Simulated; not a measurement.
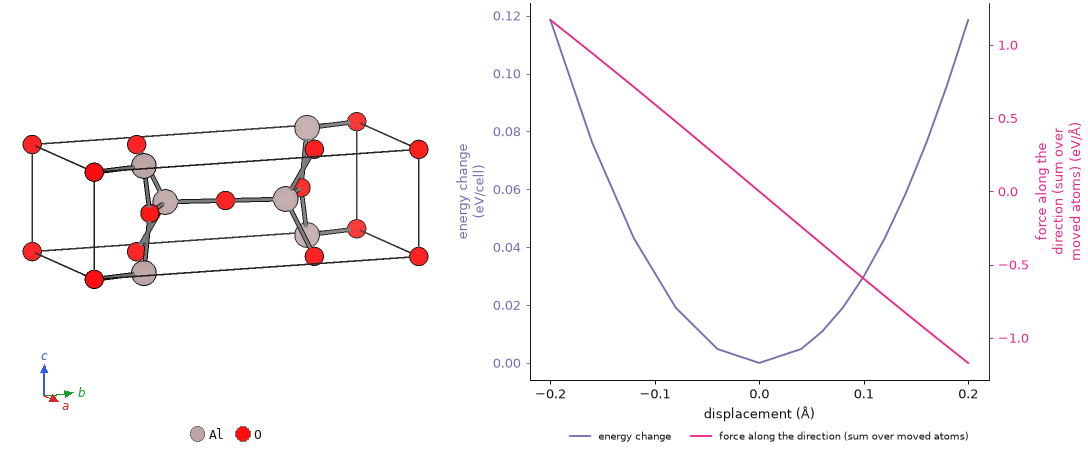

Plotted: energy change and force along the direction (sum over moved atoms) against displacement for Al₂O₃, space group Pnnm (No. 58). The cell is drawn beside the plot.

Structure:
```yaml
crystal:
  lattice:
    - [4.62895, 0.00000, 0.00000]
    - [0.00000, 9.60880, 0.00000]
    - [0.00000, 0.00000, 2.99543]
  atoms:
    - { symbol: Al, position: [0.41496, 0.33080, 0.50000] }
    - { symbol: Al, position: [0.58504, 0.66920, 0.50000] }
    - { symbol: Al, position: [0.91496, 0.16920, 0.00000] }
    - { symbol: Al, position: [0.08504, 0.83080, 0.00000] }
    - { symbol: O, position: [0.73265, 0.22260, 0.50000] }
    - { symbol: O, position: [0.00000, 0.00000, 0.00000] }
    - { symbol: O, position: [0.76735, 0.72260, 0.00000] }
    - { symbol: O, position: [0.23265, 0.27740, 0.00000] }
    - { symbol: O, position: [0.26735, 0.77740, 0.50000] }
    - { symbol: O, position: [0.50000, 0.50000, 0.50000] }
```

Calculation: one atom of a crystal moved along a line, all else fixed, by plane-wave density functional theory with PAW datasets, free energies less that of the undisturbed cell; scalar-relativistic. Level: r2SCAN, no spin polarisation.

- wave cutoff: 500 eV
- k mesh: 6×4×8
- occupations: Gaussian
- smearing width: 0.05 eV
- k shift: (0, 0, 0) (mesh steps)
- start: relaxed
- moved atom: 6
- direction: (1, 0, 0) (Cartesian unit vector)

The points at displacement −0.16, −0.08, 0.04, 0.12 and 0.2 follow from computed ones by symmetry.

**Is the given structure stable along this path?**

Yes: the energy rises on both sides of the starting structure, which is therefore a minimum along this path.

**Read off the course of the force along the direction (sum over moved atoms).**

It falls from 1.17 eV/Å at displacement −0.20 Å to −1.17 eV/Å at 0.20 Å, and changes sign near 0.00 Å.

The computed values:

| displacement (Å) | energy change (eV/cell) | force along the direction (sum over moved atoms) (eV/Å) |
| --- | --- | --- |
| −0.20 | 0.1185 | 1.17 |
| −0.16 | 0.0761 | 0.94 |
| −0.12 | 0.0430 | 0.71 |
| −0.08 | 0.0191 | 0.48 |
| −0.04 | 0.0048 | 0.24 |
| 0.00 | 0.0000 | 0.00 |
| 0.04 | 0.0048 | −0.24 |
| 0.06 | 0.0108 | −0.36 |
| 0.08 | 0.0191 | −0.48 |
| 0.10 | 0.0299 | −0.60 |
| 0.12 | 0.0430 | −0.71 |
| 0.14 | 0.0584 | −0.83 |
| 0.16 | 0.0761 | −0.94 |
| 0.18 | 0.0962 | −1.06 |
| 0.20 | 0.1185 | −1.17 |

Timing: 10 of the runs behind this (r2SCAN single point; inputs of 10 atoms) took 21 to 45 s of wall time each (median 33 s), on 2 threads of Arm Neoverse V2 or Intel Xeon Platinum 8259CL (Skylake/Cascade Lake). Launch command: `dft run input.yaml --threads 2 --pin off --max-ram 5120MiB --backend cpu --events-out ev --progress --plain --runs-dir out`. The hosts were shared with other jobs. The program was a development build.
